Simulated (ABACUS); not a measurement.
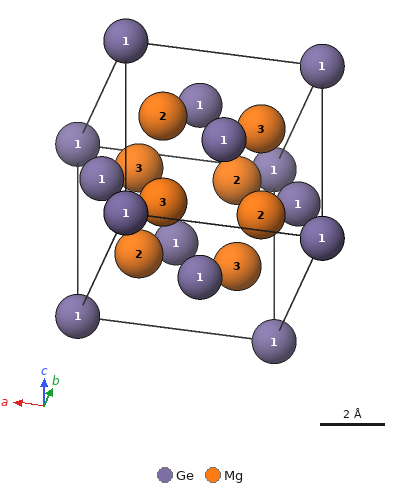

**Figure 1.** The input geometry (spheres-only view of the cell 4 times as large as that of the calculation, set on its symmetry axes, seen at an oblique angle; atoms are numbered from 1 in the order of the input). An atom can appear more than once, as a periodic image.

# Band-structure run, with input and output: Mg$_{2}$Ge (part 1 of 2)

Mg$_{2}$Ge (Fm-3m, 3 atoms in the cell), computed with Kohn-Sham DFT of a periodic cell, PBEsol, SG15 ONCV 1.2 PBE, no spin polarisation (ABACUS 3.10.1).

The structure derives from an entry of the Crystallography Open Database. It belongs to a series of runs on one base structure; here: bands on the converged density.

### Log
```
ABACUS v3.10.1

               Atomic-orbital Based Ab-initio Computation at UStc

 ------------------------------------------------------------------------------------

 READING GENERAL INFORMATION
                           global_out_dir = OUT.Mg2Ge/
                           global_in_card = INPUT
                               pseudo_dir = ./
                              orbital_dir =
                                    DSIZE = 4
                                    GSIZE = 1

 READING UNITCELL INFORMATION
                                    ntype = 2
                  lattice constant (Bohr) = 8.52253
              lattice constant (Angstrom) = 4.50993

 READING ATOM TYPE 1
                               atom label = Ge
                      L=0, number of zeta = 1
                      L=1, number of zeta = 1
                      L=2, number of zeta = 1
             number of atom for this type = 1

 READING ATOM TYPE 2
                               atom label = Mg
                      L=0, number of zeta = 1
                      L=1, number of zeta = 1
                      L=2, number of zeta = 1
             number of atom for this type = 2

                        TOTAL ATOM NUMBER = 3
CARTESIAN COORDINATES ( UNIT =       8.522526967300 Bohr ).
    atom                   x                   y                   z     mag                  vx                  vy                  vz
tauc_Ge1            0.0000000000        0.0000000000        0.0000000000  0.0000        0.0000000000        0.0000000000        0.0000000000
tauc_Mg1            1.0606601718        1.0606601718        1.0606601718  0.0000        0.0000000000        0.0000000000        0.0000000000
tauc_Mg2            0.3535533906        0.3535533906        0.3535533906  0.0000        0.0000000000        0.0000000000        0.0000000000

                          Volume (Bohr^3) = 437.714
                             Volume (A^3) = 64.8624

 Lattice vectors: (Cartesian coordinate: in unit of a_0)
                   +0           +0.707107           +0.707107
            +0.707107                  +0           +0.707107
            +0.707107           +0.707107                  +0
 Reciprocal vectors: (Cartesian coordinate: in unit of 2 pi/a_0)
            -0.707107           +0.707107           +0.707107
            +0.707107           -0.707107           +0.707107
            +0.707107           +0.707107           -0.707107
 The esolver type has been set to : ksdft_pw

                PAO radial cut off (Bohr) = 7

 Read in pseudopotential file is Ge_ONCV_PBE-1.2.upf
                     pseudopotential type = NC
          exchange-correlation functional = PBE
                 nonlocal core correction = 0
                        valence electrons = 14
                                     lmax = 2
                           number of zeta = 0
                     number of projectors = 6
                           L of projector = 0
                           L of projector = 0
                           L of projector = 1
                           L of projector = 1
                           L of projector = 2
                           L of projector = 2
 XC functional updated to : pbesol
          exchange-correlation functional = PBESOL
                PAO radial cut off (Bohr) = 7

 Read in pseudopotential file is Mg_ONCV_PBE-1.2.upf
                     pseudopotential type = NC
          exchange-correlation functional = PBE
                 nonlocal core correction = 0
                        valence electrons = 10
                                     lmax = 1
                           number of zeta = 0
                     number of projectors = 4
                           L of projector = 0
                           L of projector = 0
                           L of projector = 1
                           L of projector = 1
 XC functional updated to : pbesol
          exchange-correlation functional = PBESOL
     initial pseudo atomic orbital number = 0

 SETUP THE ELECTRONS NUMBER
            electron number of element Ge = 14
      total electron number of element Ge = 14
            electron number of element Mg = 10
      total electron number of element Mg = 20
            AUTOSET number of electrons:  = 34
                           occupied bands = 17
                                   NBANDS = 27
                                   NLOCAL = 27

%%%%%%%%%%%%%%%%%%%%%%%%%%%%%%%%%%%%%%%%%%%%%%%%%%%%%%%%%%%%%%%%%%%%%%%%%%%%%%%%%%%%%%%%%%%%%%%%%%%%%%%%%%
 Warning: the number of valence electrons in pseudopotential > 4 for Ge: [Ar] 3d10 4s2 4p2
 Warning: the number of valence electrons in pseudopotential > 2 for Mg: [Ne] 3s2
 Pseudopotentials with additional electrons can yield (more) accurate outcomes, but may be less efficient.
 If you're confident that your chosen pseudopotential is appropriate, you can safely ignore this warning.
%%%%%%%%%%%%%%%%%%%%%%%%%%%%%%%%%%%%%%%%%%%%%%%%%%%%%%%%%%%%%%%%%%%%%%%%%%%%%%%%%%%%%%%%%%%%%%%%%%%%%%%%%%

 SETUP THE PLANE WAVE BASIS
 energy cutoff for charge/potential (unit:Ry) = 336
            fft grid for charge/potential = [ 50, 50, 50 ]
                        fft grid division = [ 1, 1, 1 ]
        big fft grid for charge/potential = [ 50, 50, 50 ]
                                     nbxx = 125000
                                     nrxx = 125000

 SETUP PLANE WAVES FOR CHARGE/POTENTIAL
                    number of plane waves = 45671
                         number of sticks = 1675

 PARALLEL PW FOR CHARGE/POTENTIAL
     PROC   COLUMNS(POT)             PW
        1           1675          45671
 --------------- sum -------------------
        1           1675          45671
                            number of |g| = 416
                                  max |g| = 618
                                  min |g| = 0

----------- Double Check Mixing Parameters Begin ------------
mixing_type: broyden
mixing_beta: 0.7
mixing_gg0: 1
mixing_gg0_min: 0.1
mixing_ndim: 8
----------- Double Check Mixing Parameters End ------------

 SETUP K-POINTS
                                    nspin = 1
                                   nkstot = 102
K-POINTS DIRECT COORDINATES
 KPOINTS    DIRECT_X    DIRECT_Y    DIRECT_Z  WEIGHT
       1  0.00000000  0.00000000  0.00000000  1.0000
       2  0.05000000  0.00000000  0.05000000  1.0000
       3  0.10000000  0.00000000  0.10000000  1.0000
       4  0.15000000  0.00000000  0.15000000  1.0000
       5  0.20000000  0.00000000  0.20000000  1.0000
       6  0.25000000  0.00000000  0.25000000  1.0000
       7  0.30000000  0.00000000  0.30000000  1.0000
       8  0.35000000  0.00000000  0.35000000  1.0000
       9  0.40000000  0.00000000  0.40000000  1.0000
      10  0.45000000  0.00000000  0.45000000  1.0000
      11  0.50000000  0.00000000  0.50000000  1.0000
      12  0.50000000  0.02500000  0.52500000  1.0000
      13  0.50000000  0.05000000  0.55000000  1.0000
      14  0.50000000  0.07500000  0.57500000  1.0000
      15  0.50000000  0.10000000  0.60000000  1.0000
      16  0.50000000  0.12500000  0.62500000  1.0000
      17  0.50000000  0.15000000  0.65000000  1.0000
      18  0.50000000  0.17500000  0.67500000  1.0000
      19  0.50000000  0.20000000  0.70000000  1.0000
      20  0.50000000  0.22500000  0.72500000  1.0000
      21  0.50000000  0.25000000  0.75000000  1.0000
      22  0.48750000  0.26250000  0.75000000  1.0000
      23  0.47500000  0.27500000  0.75000000  1.0000
      24  0.46250000  0.28750000  0.75000000  1.0000
      25  0.45000000  0.30000000  0.75000000  1.0000
      26  0.43750000  0.31250000  0.75000000  1.0000
      27  0.42500000  0.32500000  0.75000000  1.0000
      28  0.41250000  0.33750000  0.75000000  1.0000
      29  0.40000000  0.35000000  0.75000000  1.0000
      30  0.38750000  0.36250000  0.75000000  1.0000
[... 72 further k points ...]

           k-point number in this process = 26
       minimum distributed K point number = 25

[... K-POINTS CARTESIAN COORDINATES: 26 rows ...]

[... K-POINTS DIRECT COORDINATES: 26 rows ...]

 SETUP PLANE WAVES FOR WAVE FUNCTIONS
     energy cutoff for wavefunc (unit:Ry) = 84
              fft grid for wave functions = [ 50, 50, 50 ]
                    number of plane waves = 6855
                         number of sticks = 475

 PARALLEL PW FOR WAVE FUNCTIONS
     PROC   COLUMNS(POT)             PW
        1            475           6855
 --------------- sum -------------------
        1            475           6855

 SETUP NONLOCAL PSEUDOPOTENTIALS IN PLANE WAVE BASIS
 Ge non-local projectors:
 projector 1 L=0
 projector 2 L=0
 projector 3 L=1
 projector 4 L=1
 projector 5 L=2
 projector 6 L=2
 Mg non-local projectors:
 projector 1 L=0
 projector 2 L=0
 projector 3 L=1
 projector 4 L=1
      TOTAL NUMBER OF NONLOCAL PROJECTORS = 34

 Init Non-Local PseudoPotential table :
 Init Non-Local-Pseudopotential done.

                                     npwx = 5769

 -------------------------------------------
 NONSELF-CONSISTENT
 -------------------------------------------
                                 init_chg = file
 try to read charge from file
 Read in the charge density: OUT.Mg2Ge//Mg2Ge-CHARGE-DENSITY.restart

 PW ALGORITHM --------------- ION=   1  ELEC=   1--------------------------------

 k(1/102) Iter steps (avg)=10 threshold=1e-07
 k(2/102) Iter steps (avg)=10 threshold=1e-07
 k(3/102) Iter steps (avg)=10 threshold=1e-07
 k(4/102) Iter steps (avg)=10 threshold=1e-07
 k(5/102) Iter steps (avg)=10 threshold=1e-07
 k(6/102) Iter steps (avg)=11 threshold=1e-07
 k(7/102) Iter steps (avg)=11 threshold=1e-07
 k(8/102) Iter steps (avg)=21 threshold=1e-07
 k(9/102) Iter steps (avg)=18 threshold=1e-07
 k(10/102) Iter steps (avg)=17 threshold=1e-07
 k(11/102) Iter steps (avg)=15 threshold=1e-07
 k(12/102) Iter steps (avg)=15 threshold=1e-07
 k(13/102) Iter steps (avg)=16 threshold=1e-07
 k(14/102) Iter steps (avg)=18 threshold=1e-07
 k(15/102) Iter steps (avg)=24 threshold=1e-07
 k(16/102) Iter steps (avg)=22 threshold=1e-07
 k(17/102) Iter steps (avg)=22 threshold=1e-07
 k(18/102) Iter steps (avg)=22 threshold=1e-07
 k(19/102) Iter steps (avg)=24 threshold=1e-07
 k(20/102) Iter steps (avg)=23 threshold=1e-07
 k(21/102) Iter steps (avg)=21 threshold=1e-07
 k(22/102) Iter steps (avg)=20 threshold=1e-07
 k(23/102) Iter steps (avg)=19 threshold=1e-07
 k(24/102) Iter steps (avg)=18 threshold=1e-07
 k(25/102) Iter steps (avg)=16 threshold=1e-07
 k(26/102) Iter steps (avg)=15 threshold=1e-07
[... levels at 26 k points of this process ...]

 Density error is 0.00000000000
                          Error Threshold = 1.00000000000e-07
----------------------------------------------------------
     Energy           Rydberg                 eV
----------------------------------------------------------
 E_KohnSham     -358.3008322335      -4874.9329165181
 E_KS(sigma->0) -358.3005206011      -4874.9286765420
 E_Harris       -358.3008322335      -4874.9329165181
 E_band         -59.2447311208       -806.0659197215
 E_one_elec     -214.4541159841      -2917.7979369360
 E_Hartree      106.7362951319       1452.2217972040
 E_xc           -44.6001918367       -606.8167408719
 E_Ewald        -205.9821962800      -2802.5315559619
 E_entropy(-TS) -0.0006232648        -0.0084799522
 E_descf        0.0000000000         0.0000000000
 E_exx          0.0000000000         0.0000000000
 E_Fermi        0.6005606537         8.1710468852
```

Hardware: a run of the ABACUS calculation behind this (3 atoms in its input, one SCF iteration) on 4 MPI ranks of AMD EPYC 9R45 (Zen 5). The command was `OMP_NUM_THREADS=1 mpirun -np 4 abacus > log`.
